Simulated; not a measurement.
## Run report: WN₂, geometry relaxation (part 1 of 2)

- system: WN₂ (R-3m, 9 atoms in the cell)
- method: DFT PBE+D3(BJ), scalar-relativistic, plane waves, PAW, no spin polarisation

The structure derives from an entry of the Crystallography Open Database. It belongs to a series of runs on one base structure; here: biaxial strain in the a-b plane, c and atoms relaxed: -2.0 %.

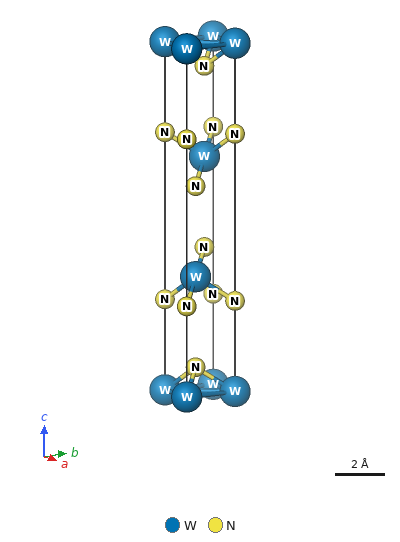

**Figure 1.** The structure as given in the input (ball-and-stick view of the cell of the calculation, seen slightly off an axis).

Key numbers:

- outcome: converged
- space group (tolerance 0.01 Å): R-3m (166)
- electrons treated: 72
- free energy: −33459.2909 eV
- Fermi energy: 11.905 eV
- gap on the k-point mesh: 0.23 eV
- pressure: 8.07 GPa
- final volume: 108.25 Å³
- largest force (length of the vector) at the end: 0.001 eV/Å
- final cell: a = 2.946 Å, b = 2.946 Å, c = 14.404 Å, α = 90.00°, β = 90.00°, γ = 120.00°
- hardware: 1 thread of an Arm (aarch64) CPU, shared host
- wall time: 3.5 min
- peak memory: 0.6 GiB

Notes:

Spin–orbit coupling is left out, which matters for W.

Input file:
```yaml
crystal:
  lattice:
    - [2.9458206219, 0.0, 0.0]
    - [-1.4729103109, 2.5511554935, 0.0]
    - [0.0, 0.0, 14.3803890485]
  atoms:
    - { symbol: W, position: [0.0, 0.0, 0.0] }
    - { symbol: W, position: [0.6666666667, 0.3333333333, 0.3333333333] }
    - { symbol: W, position: [0.3333333333, 0.6666666667, 0.6666666667] }
    - { symbol: "N", position: [0.3333333333, 0.6666666667, 0.9267755602] }
    - { symbol: "N", position: [0.0, 0.0, 0.7398911065] }
    - { symbol: "N", position: [0.0, 0.0, 0.2601088935] }
    - { symbol: "N", position: [0.6666666667, 0.3333333333, 0.0732244398] }
    - { symbol: "N", position: [0.6666666667, 0.3333333333, 0.5934422269] }
    - { symbol: "N", position: [0.3333333333, 0.6666666667, 0.4065577731] }
basis:
  ecutwfc: 420
kpoints:
  mp_grid: { grid: [15, 15, 4] }
hamiltonian:
  xc: pbe
  dispersion: d3bj
scf:
  occupations: { method: gaussian, width: 0.01 }
output:
  forces: true
  stress: true
  eigenvalues: true
  write_density: true
  write_potential: true
  elf: true
  volumetric_format: npy
relax:
  adjacent_minimum: "off"
  f_tol: 0.008
  max_steps: 40
  cell: { stress_tol: 0.015, fix: [a, b, gamma] }
```

Launched with:
```bash
dft run input.yaml --threads 1 --pin off --max-ram 1331MiB --backend cpu --events-out ev --progress --plain --runs-dir out
```

Log:
```
Engine: dft, aarch64-unknown-linux-gnu
Pseudopotentials: kind: paw
Pseudopotential: W, paw, valence charge 14, recommended cutoff 420 eV (normal), W.paw
Pseudopotential: N, paw, valence charge 5, recommended cutoff 420 eV (normal), N.paw
Functional definition: PBE
  parameter kappa = 0.804
  parameter beta = 0.06672455060314922
  exchange = pbe_x(kappa = kappa, mu = beta*pi^2/3)
  correlation = pbe_c(beta = beta)
Crystal: 9 atoms, lattice volume = 108.072 Å³
Basis set: ecut = 420 eV, 2077 PW (Γ), exchange–correlation on 40×40×200 points (8 copies of the dense FFT grid, shifted against one another)
Bands: 45, of which v1, the nominal top of the filled ones, is band 36 counted from 1 (35 counted from 0)
Symmetry: 36 space group operations
Space group: R-3m (ITA 166), of the structure as read, at distance tolerance 4.8e-5 Å
k-points: 100 of 900
Non-local potential: W, projectors of the file, l = 0: 3, l = 1: 2, l = 2: 2, l = 3: 1
Non-local potential: N, projectors of the file, l = 0: 2, l = 1: 2, l = 2: 1
PAW form: soft (Blöchl's): semilocal exchange-correlation on the pseudo side does not see the compensation charge
PAW one-centre angular grid: W, 590 points (default); XC on 64 Gauss nodes
PAW one-centre angular grid: N, 110 points (default); XC on 64 Gauss nodes
Initial density: superposition of atomic densities (neutral atoms: chi_scale 0, normalization atom), corrected by the library's trained network
Initial wavefunctions: pseudopotential atomic-orbital guess
Functional: x = pbe(κ = 0.804, μ = 0.2195149727645171), c = pbe(β = 0.06672455060314922)
SCF iter   1: F=—  HF=-33459.294682 eV  |F-HF|=—  |Δ(HF+E_count)|=         —  Δρ=1.00e-2  dr2=1.22e-1  ethr=1.77e-3  ⟨swp⟩=7.5  Hψ=19506  notcnv=0
preconditioner: auto → Resta (q_TF=auto, 2.550 Å⁻¹)  ε∞=8.8  [insulator: Δε(μ)=0.345 eV  Ē_g=8.879 eV  σ=0.010 eV  W_gap=1.00  n_scr=28 (ndim 8)  ℏωp=24.7 eV  f_vac=0.067  D(μ)=0.00/eV (n_scr^D=0)  ε∞_Penn≈8.8]
SCF iter   2: F=—  HF=-33459.274070 eV  |F-HF|=—  |Δ(HF+E_count)|=   2.06e-2  Δρ=5.32e-3  dr2=2.84e-2  ethr=1.69e-4  ⟨swp⟩=2.2  Hψ=6568  notcnv=0  defer=291
SCF iter   3: F=—  HF=-33459.268311 eV  |F-HF|=—  |Δ(HF+E_count)|=   5.76e-3  Δρ=2.13e-3  dr2=1.12e-2  ethr=3.94e-5  ⟨swp⟩=2.0  Hψ=6746  notcnv=0  defer=291
SCF iter   4: F=—  HF=-33459.266459 eV  |F-HF|=—  |Δ(HF+E_count)|=   1.85e-3  Δρ=7.69e-4  dr2=8.19e-4  ethr=1.55e-5  ⟨swp⟩=2.1  Hψ=6548  notcnv=0  defer=291
SCF iter   5: F=—  HF=-33459.266738 eV  |F-HF|=—  |Δ(HF+E_count)|=   2.79e-4  Δρ=4.04e-4  dr2=1.57e-4  ethr=1.14e-6  ⟨swp⟩=2.0  Hψ=7098  notcnv=0  defer=291
SCF iter   6: F=—  HF=-33459.266739 eV  |F-HF|=—  |Δ(HF+E_count)|=   1.44e-6  Δρ=5.89e-5  dr2=3.85e-6  ethr=2.19e-7  ⟨swp⟩=2.0  Hψ=6609  notcnv=0  defer=291
SCF iter   7: F=—  HF=-33459.266744 eV  |F-HF|=—  |Δ(HF+E_count)|=   5.26e-6  Δρ=1.09e-5  dr2=1.18e-7  ethr=5.35e-9  ⟨swp⟩=2.2  Hψ=6672  notcnv=0  defer=291
SCF iter   8: F=-33459.266745 eV  HF=-33459.266745 eV  |F-HF|=2.37e-8  |Δ(HF+E_count)|=   3.88e-7  Δρ=2.65e-6  dr2=5.00e-9  ethr=1.39e-10  ⟨swp⟩=16.3  Hψ=35316  notcnv=0
SCF 1 converged in 8 iterations: F = -33459.266745 eV  dr2 = 5.00e-9
  greatest PAW one-centre occupation: 1.000 electrons in one spin orbital (limit 2), on the W atom at site 2 (counted from 0), in its partial waves of l = 0
relax step   1: F+E_penalty+E_count = -33459.26674481 eV  Δ(F+E_penalty+E_count) = +0.000e0 eV  max|allowed force component| = 4.484e-1 eV/Å  Δτ_max = 0.0000 Å  P = +11.378 GPa  Ω = 108.072 Å³  fix = [a, b, gamma]  reactions: a +15.084, b +15.084 GPa  (8 SCF iters, dr2 threshold 1.00e-7 eV, accepted)
Crystal: 9 atoms, lattice volume = 107.492 Å³
Basis set: ecut = 420 eV, 2051 PW (Γ), exchange–correlation on 40×40×200 points (8 copies of the dense FFT grid, shifted against one another)
Initial density: handed on by an earlier stage of this run
Initial wavefunctions: those handed on with the density
iter 1 solved again at ethr=1.67e-5 eV; its pass at ethr=3.10e-3 eV (dr2=1.20e-2 eV) is discarded
SCF iter   1: F=—  HF=-33459.295666 eV  |F-HF|=—  |Δ(HF+E_count)|=         —  Δρ=3.58e-3  dr2=1.16e-2  ethr=1.67e-5  ⟨swp⟩=2.9  Hψ=22569  notcnv=0
preconditioner: auto → Resta (q_TF=auto, 2.552 Å⁻¹)  ε∞=9.0  [insulator: Δε(μ)=0.198 eV  Ē_g=8.757 eV  σ=0.010 eV  W_gap=1.00  n_scr=28 (ndim 8)  ℏωp=24.8 eV  f_vac=0.052  D(μ)=0.00/eV (n_scr^D=0)  ε∞_Penn≈9.0]
SCF iter   2: F=—  HF=-33459.292634 eV  |F-HF|=—  |Δ(HF+E_count)|=   3.03e-3  Δρ=1.55e-3  dr2=3.49e-3  ethr=1.60e-5  ⟨swp⟩=2.3  Hψ=7404  notcnv=0
SCF iter   3: F=—  HF=-33459.291786 eV  |F-HF|=—  |Δ(HF+E_count)|=   8.48e-4  Δρ=8.52e-4  dr2=7.78e-4  ethr=4.85e-6  ⟨swp⟩=2.0  Hψ=7170  notcnv=0
SCF iter   4: F=—  HF=-33459.291628 eV  |F-HF|=—  |Δ(HF+E_count)|=   1.58e-4  Δρ=1.99e-4  dr2=2.64e-5  ethr=1.08e-6  ⟨swp⟩=2.0  Hψ=6962  notcnv=0
SCF iter   5: F=—  HF=-33459.291626 eV  |F-HF|=—  |Δ(HF+E_count)|=   1.78e-6  Δρ=2.20e-5  dr2=1.17e-6  ethr=3.66e-8  ⟨swp⟩=2.4  Hψ=7261  notcnv=0
SCF iter   6: F=-33459.291626 eV  HF=-33459.291626 eV  |F-HF|=7.40e-8  |Δ(HF+E_count)|=   6.93e-8  Δρ=8.96e-6  dr2=9.67e-8  ethr=1.25e-9  ⟨swp⟩=13.2  Hψ=37581  notcnv=0
SCF 2 converged in 6 iterations: F = -33459.291626 eV  dr2 = 9.67e-8
relax step   2: F+E_penalty+E_count = -33459.29162615 eV  Δ(F+E_penalty+E_count) = -2.488e-2 eV  max|allowed force component| = 3.780e-2 eV/Å  Δτ_max = 0.0249 Å  P = +8.078 GPa  Ω = 107.492 Å³  energy of the carried Pulay correction = +1.888e-3 eV  fix = [a, b, gamma]  reactions: a +12.057, b +12.057 GPa  (6 SCF iters, dr2 threshold 9.00e-7 eV, accepted)
Crystal: 9 atoms, lattice volume = 108.477 Å³
Basis set: ecut = 420 eV, 2089 PW (Γ), exchange–correlation on 40×40×200 points (8 copies of the dense FFT grid, shifted against one another)
iter 1 solved again at ethr=6.41e-6 eV; its pass at ethr=3.10e-3 eV (dr2=4.62e-3 eV) is discarded
SCF iter   1: F=—  HF=-33459.290212 eV  |F-HF|=—  |Δ(HF+E_count)|=         —  Δρ=1.92e-3  dr2=5.10e-3  ethr=6.41e-6  ⟨swp⟩=3.1  Hψ=25506  notcnv=0
preconditioner: auto → Resta (q_TF=auto, 2.548 Å⁻¹)  ε∞=9.0  [insulator: Δε(μ)=0.209 eV  Ē_g=8.756 eV  σ=0.010 eV  W_gap=1.00  n_scr=28 (ndim 8)  ℏωp=24.7 eV  f_vac=0.062  D(μ)=0.00/eV (n_scr^D=0)  ε∞_Penn≈9.0]
SCF iter   2: F=—  HF=-33459.289507 eV  |F-HF|=—  |Δ(HF+E_count)|=   7.04e-4  Δρ=8.28e-4  dr2=4.48e-4  ethr=6.41e-6  ⟨swp⟩=2.0  Hψ=7249  notcnv=0
SCF iter   3: F=—  HF=-33459.289488 eV  |F-HF|=—  |Δ(HF+E_count)|=   1.95e-5  Δρ=4.28e-4  dr2=1.12e-4  ethr=6.22e-7  ⟨swp⟩=2.1  Hψ=6100  notcnv=0
SCF iter   4: F=—  HF=-33459.289530 eV  |F-HF|=—  |Δ(HF+E_count)|=   4.22e-5  Δρ=1.02e-4  dr2=7.68e-6  ethr=1.56e-7  ⟨swp⟩=2.4  Hψ=7050  notcnv=0
SCF iter   5: F=—  HF=-33459.289540 eV  |F-HF|=—  |Δ(HF+E_count)|=   1.03e-5  Δρ=3.15e-5  dr2=1.14e-6  ethr=1.07e-8  ⟨swp⟩=2.0  Hψ=6849  notcnv=0
SCF iter   6: F=—  HF=-33459.289541 eV  |F-HF|=—  |Δ(HF+E_count)|=   4.48e-7  Δρ=6.60e-6  dr2=9.92e-8  ethr=1.59e-9  ⟨swp⟩=2.3  Hψ=7134  notcnv=0
SCF iter   7: F=-33459.289541 eV  HF=-33459.289541 eV  |F-HF|=3.42e-10  |Δ(HF+E_count)|=   6.92e-8  Δρ=1.49e-6  dr2=2.24e-9  ethr=1.24e-10  ⟨swp⟩=10.2  Hψ=30402  notcnv=0
SCF 3 converged in 7 iterations: F = -33459.289541 eV  dr2 = 2.24e-9
relax step   3: F+E_penalty+E_count = -33459.28954090 eV  Δ(F+E_penalty+E_count) = +2.085e-3 eV  max|allowed force component| = 8.368e-3 eV/Å  Δτ_max = 0.0102 Å  P = +7.907 GPa  Ω = 108.477 Å³  energy of the carried Pulay correction = -1.310e-3 eV  fix = [a, b, gamma]  reactions: a +11.965, b +11.965 GPa  (7 SCF iters, dr2 threshold 8.93e-8 eV, accepted)
Crystal: 9 atoms, lattice volume = 108.248 Å³
iter 1 solved again at ethr=6.44e-7 eV; its pass at ethr=3.10e-3 eV (dr2=4.64e-4 eV) is discarded
SCF iter   1: F=—  HF=-33459.290434 eV  |F-HF|=—  |Δ(HF+E_count)|=         —  Δρ=5.01e-4  dr2=3.28e-4  ethr=6.44e-7  ⟨swp⟩=3.6  Hψ=23159  notcnv=0
preconditioner: auto → Resta (q_TF=auto, 2.549 Å⁻¹)  ε∞=9.0  [insulator: Δε(μ)=0.232 eV  Ē_g=8.768 eV  σ=0.010 eV  W_gap=1.00  n_scr=28 (ndim 8)  ℏωp=24.7 eV  f_vac=0.058  D(μ)=0.00/eV (n_scr^D=0)  ε∞_Penn≈9.0]
SCF iter   2: F=—  HF=-33459.290386 eV  |F-HF|=—  |Δ(HF+E_count)|=   4.80e-5  Δρ=1.97e-4  dr2=3.14e-5  ethr=4.55e-7  ⟨swp⟩=2.0  Hψ=6858  notcnv=0
SCF iter   3: F=—  HF=-33459.290385 eV  |F-HF|=—  |Δ(HF+E_count)|=   9.20e-7  Δρ=9.64e-5  dr2=5.51e-6  ethr=4.37e-8  ⟨swp⟩=2.4  Hψ=6412  notcnv=0
SCF iter   4: F=—  HF=-33459.290387 eV  |F-HF|=—  |Δ(HF+E_count)|=   2.63e-6  Δρ=1.36e-5  dr2=2.57e-7  ethr=7.65e-9  ⟨swp⟩=2.9  Hψ=8025  notcnv=0
SCF iter   5: F=-33459.290388 eV  HF=-33459.290388 eV  |F-HF|=2.14e-8  |Δ(HF+E_count)|=   3.17e-7  Δρ=5.32e-6  dr2=5.18e-8  ethr=1.50e-10  ⟨swp⟩=10.2  Hψ=31496  notcnv=0
SCF 4 converged in 5 iterations: F = -33459.290388 eV  dr2 = 5.18e-8
relax step   4: F+E_penalty+E_count = -33459.29038767 eV  Δ(F+E_penalty+E_count) = -8.468e-4 eV  max|allowed force component| = 7.867e-4 eV/Å  Δτ_max = 0.0017 Å  P = +8.060 GPa  Ω = 108.248 Å³  energy of the carried Pulay correction = -5.706e-4 eV  fix = [a, b, gamma]  reactions: a +12.087, b +12.087 GPa  (5 SCF iters, dr2 threshold 1.08e-7 eV, accepted)
Initial wavefunctions: pseudopotential atomic-orbital guess (no wavefunctions were taken with the density)
iter 1 solved again at ethr=1.45e-7 eV; its pass at ethr=3.10e-3 eV (dr2=1.04e-4 eV) is discarded
SCF iter   1: F=—  HF=-33459.290919 eV  |F-HF|=—  |Δ(HF+E_count)|=         —  Δρ=2.99e-5  dr2=6.23e-8  ethr=1.45e-7  ⟨swp⟩=4.0  Hψ=33277  notcnv=0
preconditioner: auto → Resta (q_TF=auto, 2.549 Å⁻¹)  ε∞=9.0  [insulator: Δε(μ)=0.226 eV  Ē_g=8.766 eV  σ=0.010 eV  W_gap=1.00  n_scr=28 (ndim 8)  ℏωp=24.7 eV  f_vac=0.058  D(μ)=0.00/eV (n_scr^D=0)  ε∞_Penn≈9.0]
SCF iter   2: F=—  HF=-33459.290932 eV  |F-HF|=—  |Δ(HF+E_count)|=   1.23e-5  Δρ=1.53e-5  dr2=1.85e-8  ethr=8.66e-11  ⟨swp⟩=3.5  Hψ=10721  notcnv=0
SCF iter   3: F=—  HF=-33459.290935 eV  |F-HF|=—  |Δ(HF+E_count)|=   3.79e-6  Δρ=3.69e-6  dr2=1.54e-8  ethr=2.57e-11  ⟨swp⟩=2.1  Hψ=6913  notcnv=0
SCF iter   4: F=—  HF=-33459.290936 eV  |F-HF|=—  |Δ(HF+E_count)|=   5.48e-8  Δρ=1.17e-6  dr2=1.18e-9  ethr=2.14e-11  ⟨swp⟩=2.0  Hψ=5999  notcnv=0
SCF iter   5: F=—  HF=-33459.290936 eV  |F-HF|=—  |Δ(HF+E_count)|=   1.39e-8  Δρ=4.10e-7  dr2=2.09e-10  ethr=1.64e-12  ⟨swp⟩=2.0  Hψ=6773  notcnv=0
SCF iter   6: F=—  HF=-33459.290936 eV  |F-HF|=—  |Δ(HF+E_count)|=  1.24e-10  Δρ=1.66e-7  dr2=2.19e-11  ethr=1.00e-12  ⟨swp⟩=2.1  Hψ=5927  notcnv=0
SCF iter   7: F=-33459.290936 eV  HF=-33459.290936 eV  |F-HF|=7.28e-12  |Δ(HF+E_count)|=  7.28e-12  Δρ=1.42e-8  dr2=8.39e-14  ethr=1.00e-12  ⟨swp⟩=6.9  Hψ=20766  notcnv=0
SCF 5 converged in 7 iterations: F = -33459.290936 eV  dr2 = 8.39e-14
relax step   5: F+E_penalty+E_count = -33459.29093554 eV  Δ(F+E_penalty+E_count) = -5.479e-4 eV  max|allowed force component| = 7.441e-4 eV/Å  Δτ_max = 0.0000 Å  P = +8.066 GPa  Ω = 108.248 Å³  fix = [a, b, gamma]  reactions: a +12.097, b +12.097 GPa  stress off target by 5.14e-3 GPa on what of the cell is left free  SCF on the basis re-selected at this cell (its energy is not comparable with the rows above)  (7 SCF iters)
```

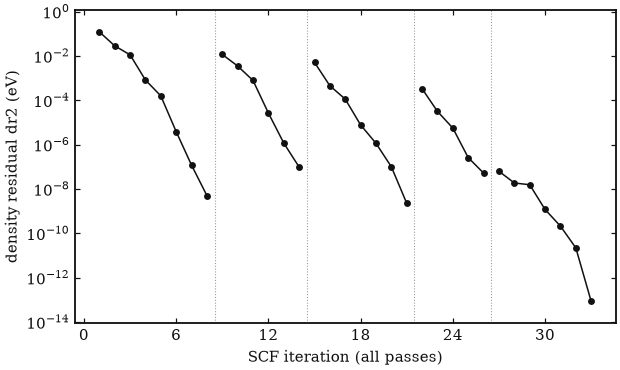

**Figure 2.** Convergence of the self-consistent field: density residual dr2 against the SCF iteration. The dotted lines part the SCF passes of the relaxation: geometry steps, rejected trials and re-solves on a re-selected basis. The 5 passes take 5 to 8 iterations each, 33 in all.

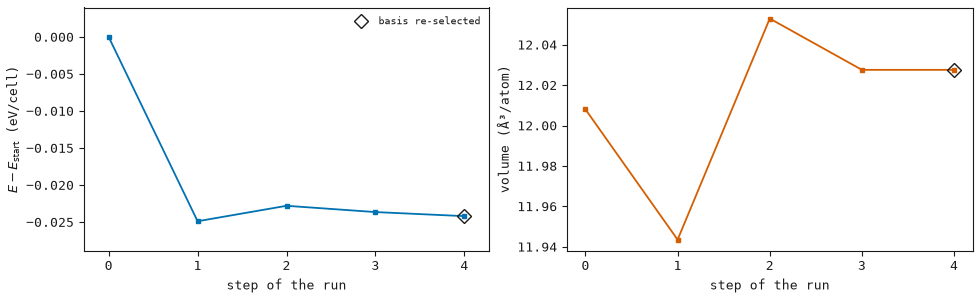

**Figure 3.** Progress of the relaxation, step by step (the first geometry is step 0 here and step 1 in the log).

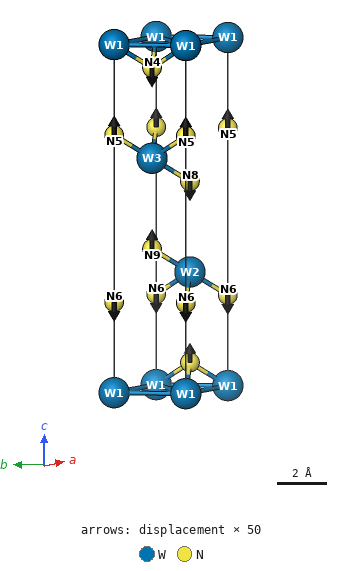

**Figure 4.** The starting structure with the displacements as black arrows, magnified 50 times (ball-and-stick view of the cell of the calculation, seen at an oblique angle). The largest moves relative to the cell, 0.016 Å, are those of N4, N5, N6, N7, N8 and N9. W stays in place. The volume changes by +0.2 %, with a = b stay at 2.946 Å, c 14.380 → 14.404 Å (+0.2 %). Among the contacts that change: W1–N4 2.000 → 2.010 Å. The space group stays R-3m (No. 166). The energy falls by 23.6 meV per cell of the calculation in 3 geometry steps. Largest force component: 0.45 eV/Å at the start, 0.00074 eV/Å at the end. Pressure: 11.38 GPa at the start and 8.07 GPa at the end. A last SCF at the same geometry on a re-selected plane-wave basis shifts the energy by −0.5 meV per cell of the calculation. (Atoms are counted from 1 in the order of the input.)
